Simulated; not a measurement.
## Electronic structure of Ga$_{15}$H$_{2}$O$_{24}$ (cell with a defect) in real space

Input file:

```
crystal:
  lattice:
    - [4.8247076482, -1.5417565259, 5.7191861577]
    - [6.2274305564, 4.6252695778, 0.0114918234]
    - [-1.4027229082, 6.1670261037, 5.7076943343]
  atoms:
    - { symbol: Ga, position: [0.9647967349, 0.2150301329, 0.829926584] }
    - { symbol: Ga, position: [0.4647967349, 0.7150301329, 0.329926584] }
    - { symbol: Ga, position: [0.2147967349, 0.9650301329, 0.579926584] }
    - { symbol: Ga, position: [0.0352032651, 0.7849698671, 0.170073416] }
    - { symbol: Ga, position: [0.2852032651, 0.5349698671, 0.920073416] }
    - { symbol: Ga, position: [0.7852032651, 0.0349698671, 0.420073416] }
    - { symbol: Ga, position: [0.5352032651, 0.2849698671, 0.670073416] }
    - { symbol: Ga, position: [0.9009744926, 0.4160269664, 0.4132233983] }
    - { symbol: Ga, position: [0.1509744926, 0.1660269664, 0.1632233983] }
    - { symbol: Ga, position: [0.6509744926, 0.6660269664, 0.6632233983] }
    - { symbol: Ga, position: [0.4009744926, 0.9160269664, 0.9132233983] }
    - { symbol: Ga, position: [0.8490255074, 0.8339730336, 0.8367766017] }
    - { symbol: Ga, position: [0.0990255074, 0.5839730336, 0.5867766017] }
    - { symbol: Ga, position: [0.5990255074, 0.0839730336, 0.0867766017] }
    - { symbol: Ga, position: [0.3490255074, 0.3339730336, 0.3367766017] }
    - { symbol: O, position: [0.4272193138, 0.899757442, 0.6819867469] }
    - { symbol: O, position: [0.6772193138, 0.649757442, 0.4319867469] }
    - { symbol: O, position: [0.1772193138, 0.149757442, 0.9319867469] }
    - { symbol: O, position: [0.9272193138, 0.399757442, 0.1819867469] }
    - { symbol: O, position: [0.3227806862, 0.350242558, 0.5680132531] }
    - { symbol: O, position: [0.5727806862, 0.100242558, 0.3180132531] }
    - { symbol: O, position: [0.0727806862, 0.600242558, 0.8180132531] }
    - { symbol: O, position: [0.8227806862, 0.850242558, 0.0680132531] }
    - { symbol: O, position: [0.6624557017, 0.6849469246, 0.901903732] }
    - { symbol: O, position: [0.9124557017, 0.4349469246, 0.651903732] }
    - { symbol: O, position: [0.4124557017, 0.9349469246, 0.151903732] }
    - { symbol: O, position: [0.1624557017, 0.1849469246, 0.401903732] }
    - { symbol: O, position: [0.0875442983, 0.5650530754, 0.348096268] }
    - { symbol: O, position: [0.3375442983, 0.3150530754, 0.098096268] }
    - { symbol: O, position: [0.8375442983, 0.8150530754, 0.598096268] }
    - { symbol: O, position: [0.5875442983, 0.0650530754, 0.848096268] }
    - { symbol: O, position: [0.7503553586, 0.2416837805, 0.5063260043] }
    - { symbol: O, position: [0.0003553586, 0.9916837805, 0.2563260043] }
    - { symbol: O, position: [0.5003553586, 0.4916837805, 0.7563260043] }
    - { symbol: O, position: [0.2503553586, 0.7416837805, 0.0063260043] }
    - { symbol: O, position: [0.9996446414, 0.0083162195, 0.7436739957] }
    - { symbol: O, position: [0.2496446414, 0.7583162195, 0.4936739957] }
    - { symbol: O, position: [0.7496446414, 0.2583162195, 0.9936739957] }
    - { symbol: O, position: [0.4996446414, 0.5083162195, 0.2436739957] }
    - { symbol: H, position: [0.8098269371, 0.4289540848, 0.1302768453], spin: 0.5 }
    - { symbol: H, position: [0.6236890176, 0.4837708809, 0.1590224234], spin: 0.5 }
  host:
    lattice:
      - [6.2274305564, -1.5417565259, 0.0114918234]
      - [6.2274305564, 1.5417565259, 0.0114918234]
      - [-1.4027229082, 0.0, 5.7076943343]
    atoms:
      - { symbol: Ga, position: [0.0899134339, 0.0899134339, 0.7947233189] }
      - { symbol: Ga, position: [0.9100865661, 0.9100865661, 0.2052766811] }
      - { symbol: Ga, position: [0.6585007295, 0.6585007295, 0.3141978909] }
      - { symbol: Ga, position: [0.3414992705, 0.3414992705, 0.6858021091] }
      - { symbol: O, position: [0.1634883779, 0.1634883779, 0.1092060607] }
      - { symbol: O, position: [0.8365116221, 0.8365116221, 0.8907939393] }
      - { symbol: O, position: [0.1737013131, 0.1737013131, 0.5643594337] }
      - { symbol: O, position: [0.8262986869, 0.8262986869, 0.4356405663] }
      - { symbol: O, position: [0.4960195696, 0.4960195696, 0.2566813629] }
      - { symbol: O, position: [0.5039804304, 0.5039804304, 0.7433186371] }
basis:
  ecutwfc: 420
  xc_grid: 2
kpoints:
  mp_grid: { grid: [2, 2, 2], shift: [0.5, 0.5, 0.5] }
hamiltonian:
  xc: pbe
scf:
  occupations: { method: gaussian, width: 0.01 }
output:
  forces: true
  stress: false
  eigenvalues: true
  populations: true
  charged_corrections:
    defect_position: [0.71479673, 0.46503013, 0.07992658]
    epsilon:
      - [11.4997, 0.0, -0.5629]
      - [0.0, 11.6472, 0.0]
      - [-0.5629, 0.0, 13.7962]
  write_density: true
  write_potential: true
  elf: true
  volumetric_format: npy
magnetization:
  spin_polarized: true
relax:
  adjacent_minimum: "off"
  f_tol: 0.025
  max_steps: 60
```

Run with:

```sh
dft run input.yaml --threads 8 --pin off --max-ram 22528MiB --backend cpu --events-out ev --progress --plain --runs-dir out
```

The fields are those of the relaxed geometry.

Spin-polarised.

All numbers below come from DFT PBE, scalar-relativistic, plane waves, PAW.

In a PAW calculation such maps are meaningful between the atoms, not at the nuclei.

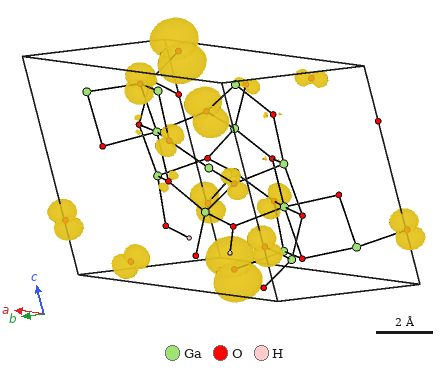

Figure 1. Isosurfaces of the spin density at +0.015 (yellow) and −0.015 e/Å³ (cyan), seen at an oblique angle. Sticks mark near contacts.

Where is the spin, and how is it ordered?

Answer. The largest spin moments sit on O: +0.5 μB in one cell of 41 atoms: with much of the spin spread outside that site. The cell of the calculation (41 atoms) carries 1.0 μB of net spin moment. Only one sign reaches the isovalue.

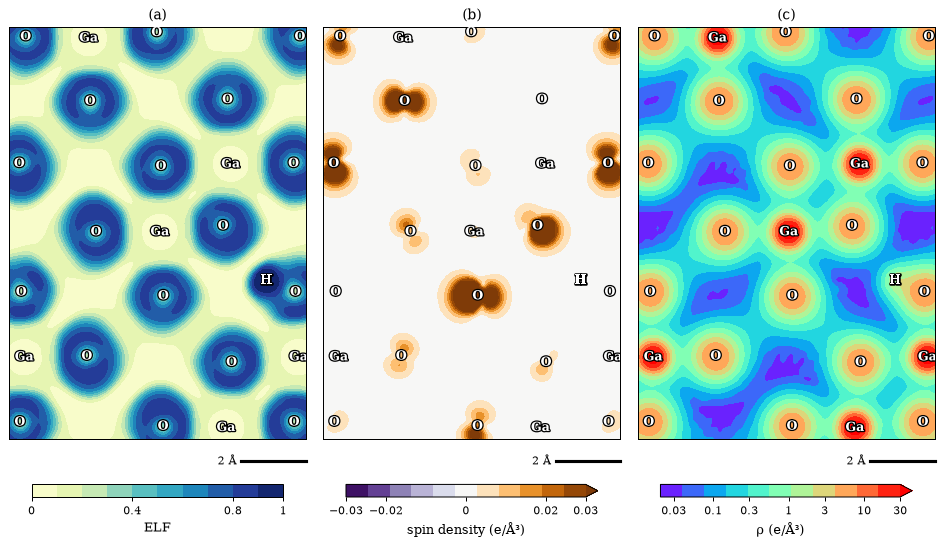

Figure 2. (a) ELF; (b) spin density (up minus down); (c) valence electron density on the (11̄0) plane of the calculation cell.

Read the bonding off the picture.

Answer.
- The plane passes through Ga, O and H nuclei.
- O–H (0.98 Å): ρ at the midpoint is about 3.7 e/Å³; the ELF climbs to about 1 towards the hydrogen, as it does in any bond to H; a covalent bond by its length.
- Ga–O (1.96 Å): the density is about 0.66 e/Å³ at the midpoint; the ELF peaks at about 0.85 in the valence shell of O, 0.6 Å from its nucleus, and is about 0.35 at the midpoint.
- Ga–O (1.99 Å): ρ at the midpoint is about 0.63 e/Å³; the ELF peaks at about 0.85 in the valence shell of O, 0.6 Å from its nucleus, and is about 0.35 at the midpoint.
- Ga–O (2.04 Å): ρ at the midpoint is about 0.55 e/Å³; the ELF peaks at about 0.85 in the valence shell of O, 0.6 Å from its nucleus, and is about 0.30 at the midpoint.
- Ga–O (2.09 Å): ρ at the midpoint is about 0.49 e/Å³; the ELF peaks at about 0.85 in the valence shell of O, 0.7 Å from its nucleus, and is about 0.30 at the midpoint (no localised pair shows between them).
- Between the atoms the lowest density in this plane is 0.006 e/Å³.
- The ELF also peaks beside O, away from the bonds: non-bonding electrons, paired or unpaired.

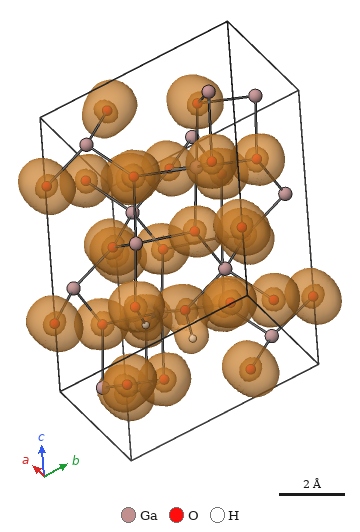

Figure 3. Isosurface of the ELF at 0.7 (orange), seen at an oblique angle. Only the valence region is drawn (cores and ρ < 0.01 e/Å³ removed). Sticks mark near contacts.

Identify the bonds, lone pairs and shells in this picture.

Answer. At this value the surface marks out 22 regions wrapped around O (the valence shell of each) and two joined regions spread over several atoms (H, O), in which their bonds and any lone pairs are merged, counted in one cell of 41 atoms. Regions shared between cells count once. Profiles from the grid: Ga–O (1.84 Å): the ELF peaks at about 0.80 in the valence shell of O, 0.6 Å from its nucleus, and is about 0.40 at the midpoint.

Metal or insulator at this level of theory?

Answer. It is gapped, with a Kohn–Sham gap of 0.27 eV on the k-point mesh, an upper bound to the gap of this method.

The PBE relaxation behind this (41 atoms in its input) took 84 s (wall time) on 8 threads of AMD EPYC 9R45 (Zen 5), with a peak memory of 3.6 GiB. The machine was shared, so the time is rough. The program was a development build.
